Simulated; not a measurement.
# ZrOs (Pm-3m): a series of runs, part 2 of 2

The steps go on from the part before.

## 4. Relaxation of cell and atoms, PBEsol+D3(BJ)-ATM

input.yaml reads:

```yaml
crystal:
  lattice:
    - [3.263, 0.0, 0.0]
    - [0.0, 3.263, 0.0]
    - [0.0, 0.0, 3.263]
  atoms:
    - { symbol: Os, position: [0.0, 0.0, 0.0] }
    - { symbol: Zr, position: [0.5, 0.5, 0.5] }
hamiltonian:
  xc: pbesol
  pseudopotentials: { kind: paw }
  dispersion: d3bjatm
kpoints:
  mp_grid: { grid: [8, 8, 8] }
scf:
  occupations: { method: fermi_dirac, width: 0.05 }
output:
  forces: true
  stress: true
  eigenvalues: true
relax:
  f_tol: 0.01
  max_steps: 40
  cell: { stress_tol: 0.05 }
```

Launch:

```
$ dft run input.yaml --threads 2 --pin off --max-ram 5632MiB --backend cpu --events-out ev --progress --plain --runs-dir out
```

Run time: 3.9 s. Hardware: 2 threads of Arm Neoverse V2, shared host; peak memory 0.32 GiB.

It converged, with:

```yaml
Free_energy: -15381.9417 eV
Relaxed_volume: 16.70 Å³/atom
Relaxed_cell: a = 3.221 Å, b = 3.221 Å, c = 3.221 Å, α = 90.00°, β = 90.00°, γ = 90.00°
Space_group_after_relaxing_to_0.05_Å: Pm-3m (No. 221)
Energy_gained_by_relaxing: 18.0 meV/atom
Ionic_steps: 4
Pressure_after_relaxing: 0.0 GPa
Band_gap_on_the_k_mesh: none (metal or under the smearing width)
```

The path:
```
step  energy change (eV)  largest force (eV/Å)  volume (Å³)
   1              0.0000                0.0000        34.74
   2             -0.0354                0.0000        33.62
   3             -0.0365                0.0000        33.41
   4             -0.0361                0.0000        33.41
```

Final structure:
```yaml
crystal:
  lattice:
    - [3.22076, 0.00000, 0.00000]
    - [0.00000, 3.22076, 0.00000]
    - [0.00000, 0.00000, 3.22076]
  atoms:
    - { symbol: Os, position: [0.00000, 0.00000, 0.00000] }
    - { symbol: Zr, position: [0.50000, 0.50000, 0.50000] }
```

Levels at points of the mesh, in eV from the Fermi level:
| k point | band 10 | band 11 | band 12 | band 13 | band 14 | band 15 | band 16 | band 17 | band 18 |
| --- | --- | --- | --- | --- | --- | --- | --- | --- | --- |
| (0.00, 0.00, 0.00) | -5.60 | -5.60 | -1.77 | -1.77 | -1.77 | 2.13 | 2.13 | 5.39 | 5.39 |
| (0.00, 0.00, -0.50) | -3.84 | -3.67 | -1.84 | -1.84 | -1.36 | -0.82 | 0.89 | 0.89 | 1.02 |
| (0.00, -0.50, -0.50) | -5.29 | -3.59 | -3.59 | 0.43 | 0.53 | 1.25 | 1.25 | 2.85 | 5.25 |
| (-0.50, -0.50, -0.50) | -3.06 | -3.06 | -2.34 | -2.34 | -2.34 | 0.54 | 0.54 | 4.02 | 5.45 |

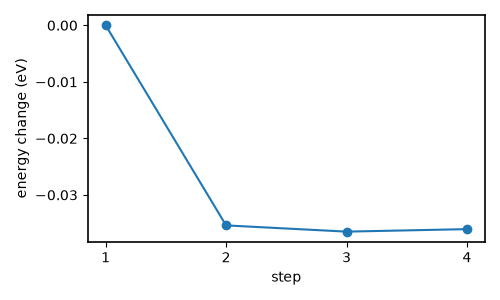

Energy along the run.

Caveat: the plane-wave basis is chosen anew once the cell has moved, so the energies of steps on either side of that aren't comparable; pairwise dispersion overbinds metals, which lowers pressure and volume; the PAW data sets come from PBE, with cores solved anew for the run's functional, which leaves a small shift of forces and pressure.

## 5. Relaxation of cell and atoms, PBEsol+D4

Edit input.yaml of step 4 so:

```diff
@@ -11,3 +11,3 @@
   pseudopotentials: { kind: paw }
-  dispersion: d3bjatm
+  dispersion: d4
 kpoints:
@@ -20,2 +20,6 @@
   eigenvalues: true
+  write_density: true
+  write_potential: true
+  elf: true
+  volumetric_format: npy
 relax:
```

Potentials or basis: built-in PAW.

Launch:

```
$ dft run input.yaml --threads 2 --pin off --max-ram 5632MiB --backend cpu --events-out ev --progress --plain --runs-dir out
```

Log:

```text
Warning: RAYON_NUM_THREADS=2 ignored (pool sized by the plan → 2); use --threads N
Engine: dft, aarch64-unknown-linux-gnu
Pseudopotentials: kind: paw
Pseudopotential: Os, paw, valence charge 16, recommended cutoff 420 eV (normal), Os.paw
Pseudopotential: Zr, paw, valence charge 12, recommended cutoff 420 eV (normal), Zr.paw
Functional definition: PBEsol
  exchange = pbesol_x
  correlation = pbesol_c
Crystal: 2 atoms, lattice volume = 34.742 Å³
Basis set: ecut = 420 eV, 691 PW (Γ), exchange–correlation on 48×48×48 points (8 copies of the dense FFT grid, shifted against one another)
Bands: 18, of which v1, the nominal top of the filled ones, is band 14 counted from 1 (13 counted from 0)
Symmetry: 48 space group operations
Space group: Pm-3m (ITA 221), of the structure as read, at distance tolerance 3.3e-5 Å
k-points: 35 of 512
Non-local potential: Os, projectors of the file, l = 0: 3, l = 1: 2, l = 2: 2, l = 3: 1
Non-local potential: Zr, projectors of the file, l = 0: 3, l = 1: 2, l = 2: 2, l = 3: 2
PAW form: soft (Blöchl's): semilocal exchange-correlation on the pseudo side does not see the compensation charge
PAW frozen core: Os, regenerated for the run's functional, and the local potential with it (the file was generated under x = pbe(κ = 0.804, μ = 0.2195149727645171), c = pbe(β = 0.06672455060314922))
[... 79 lines left out ...]
  E_kinetic    = 900.508251
  E_local      = -1505.588475  (includes V_loc(G=0)·N_el)
  E_nonlocal   = 82.022616
  E_hartree    = 561.862361
  E_xc         = -427.501907
  E_vxc        = -476.465377  (∫ρ·V_xc dr)
  E_paw        = -11780.005956  (= ΣΔE_a)
  E_vpaw       = -293.758354  (= ΣTr[D̂ρ^β])
  E_aug_tail   = -0.000054  (compensation charges beyond the density's cutoff)
  E_ewald      = -3212.439204
  E_disp       = -0.513981  (pairwise vdW)
  E_core_change = 0.413653  (= ΣΔE_core)
  E_smearing   = -0.006591  (= −TS)
  E_closure    = 0.000000  (closes the sum)
  Σ components = -15381.249288   (vs F -15381.249288, Δ=0.00e0)
--- Forces (eV/Å), atoms counted from 1 ---
  atom   1  Os     0.00000000     0.00000000     0.00000000
  atom   2  Zr    -0.00000000     0.00000000    -0.00000000
  max |Σ_I F_I| component: 8.15e-30 eV/Å
--- Stress (GPa, compression-positive) ---
        0.027262      -0.000000       0.000000
        0.000000       0.027262      -0.000000
        0.000000      -0.000000       0.027262
  P = ⅓ Tr σ = 0.0273 GPa (0.273 kbar)
--- Band table (eV; the first three rows and the last of 35) ---
  k-point 0: bands = ["-65.6141", "-28.1857", "-25.0162", "-25.0162", "-25.0162", "-6.0718", "-6.0718", "-6.0718", "12.2358", "14.9343", "14.9343", "18.6940", "18.6940", "18.6940", "22.5410", "22.5410", "25.7478", "25.7478"]
  k-point 1: bands = ["-65.6137", "-28.1834", "-25.0230", "-25.0146", "-25.0146", "-6.1622", "-6.0699", "-6.0699", "12.5887", "15.0970", "15.2174", "18.6548", "18.6548", "18.8023", "22.0823", "22.6922", "24.5291", "24.5291"]
  k-point 2: bands = ["-65.6127", "-28.1780", "-25.0394", "-25.0111", "-25.0111", "-6.3743", "-6.0651", "-6.0651", "13.5567", "15.5642", "15.9207", "18.5932", "18.5932", "19.0943", "20.9820", "22.8505", "22.9129", "22.9129"]
  k-point 34: bands = ["-65.6061", "-28.0484", "-25.0878", "-25.0878", "-25.0878", "-6.5220", "-6.5220", "-6.5220", "17.4024", "17.4024", "17.4024", "18.1310", "18.1310", "18.1310", "20.9570", "20.9570", "24.3836", "25.8089"]
--- Relaxed structure (4 steps of the walk, 3 accepted, 1 SCFs on fresh bases) ---
  F+E_penalty+E_count = -15381.24928771 eV   max|allowed force component| = 4.339e-30 eV/Å   (the final SCF, on the basis selected at the relaxed cell)
  cell:  # Å, volume = 33.8170 Å³
    - [3.233789929961117, -3.2098832406453934e-35, -1.2839532962581572e-34]
    - [4.49383653690355e-34, 3.233789929961117, 9.62964972193618e-35]
    - [1.2839532962581572e-34, 9.62964972193618e-35, 3.233789929961117]
  atoms:
    - { symbol: Os, position: [-4.1938569769145074e-48, 6.989761628190851e-50, -1.5377475582019863e-48] }
    - { symbol: Zr, position: [0.5, 0.5, 0.5] }
```

Run time: 4 s. Hardware: 2 threads of Arm Neoverse V2, shared host; peak memory 0.33 GiB.

What came out:

| Item | Value |
| --- | --- |
| Free energy | -15381.2493 eV |
| Relaxed volume | 16.91 Å³/atom |
| Relaxed cell | a = 3.234 Å, b = 3.234 Å, c = 3.234 Å, α = 90.00°, β = 90.00°, γ = 90.00° |
| Space group after relaxing (to 0.05 Å) | Pm-3m (No. 221) |
| Energy gained by relaxing | 8.4 meV/atom |
| Ionic steps | 4 |
| Pressure after relaxing | 0.0 GPa |
| Band gap on the k mesh | none (metal or under the smearing width) |

The path:
```csv
step,energy change (eV),largest force (eV/Å),volume (Å³)
1,0.0000,0.0000,34.74
2,-0.0168,0.0000,33.92
3,-0.0171,0.0000,33.82
4,-0.0168,0.0000,33.82
```

Final structure:
```
Os Zr
1.0
     3.23379    0.00000    0.00000
     0.00000    3.23379    0.00000
     0.00000    0.00000    3.23379
Os Zr
1 1
Direct
  0.00000 0.00000 0.00000
  0.50000 0.50000 0.50000
```

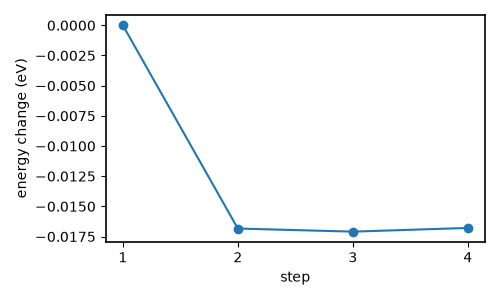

Energy along the run.

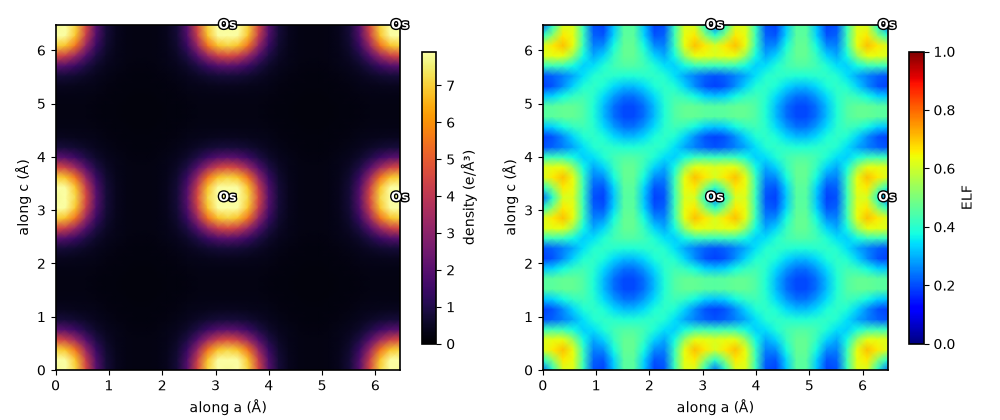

Density (left) and ELF (right) in the ac plane at y = 0.000 (fractional), which holds Os. Only atoms in the plane are labelled. Both are smooth PAW fields of the valence electrons: close to the nuclei they are not physical.

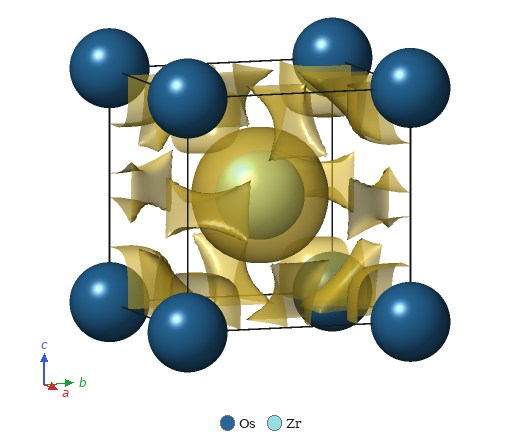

Surface of ELF = 0.41, just under the lower of the main maxima, in one cell; it is cut at the cell's faces.

Maxima of ELF: 0.47 between the atoms, 1.6 Å from Os; 0.47 on the Os–Os line, 1.6 Å from Os.

Caveat: the plane-wave basis is chosen anew once the cell has moved, so the energies of steps on either side of that aren't comparable; pairwise dispersion overbinds metals, which lowers pressure and volume; the PAW data sets come from PBE, with cores solved anew for the run's functional, which leaves a small shift of forces and pressure.

## 6. Summary

| level | gap on the mesh (eV) | pressure (GPa) | relaxed volume (Å³/atom) |
| --- | --- | --- | --- |
| PBEsol | none | 0.0 | 17.09 |
| PBEsol+D3(BJ) | none | 0.0 | 16.61 |
| PBEsol+D3(BJ)-ATM | none | 0.0 | 16.70 |
| PBEsol+D4 | none | 0.0 | 16.91 |

Alike in all rows: task relaxation of cell and atoms; potentials or basis built-in PAW; no spin polarisation; cell relaxed; k mesh 8 × 8 × 8; cutoff (eV) 420; smearing fermi-dirac 0.05 eV.

Caveats: the plane-wave basis is chosen anew once the cell has moved, so the energies of steps on either side of that aren't comparable; the PAW data sets come from PBE, with cores solved anew for the run's functional, which leaves a small shift of forces and pressure; pairwise dispersion overbinds metals, which lowers pressure and volume (some runs).

Total energies depend on the potentials used, so only differences within one code and one set of settings carry meaning.
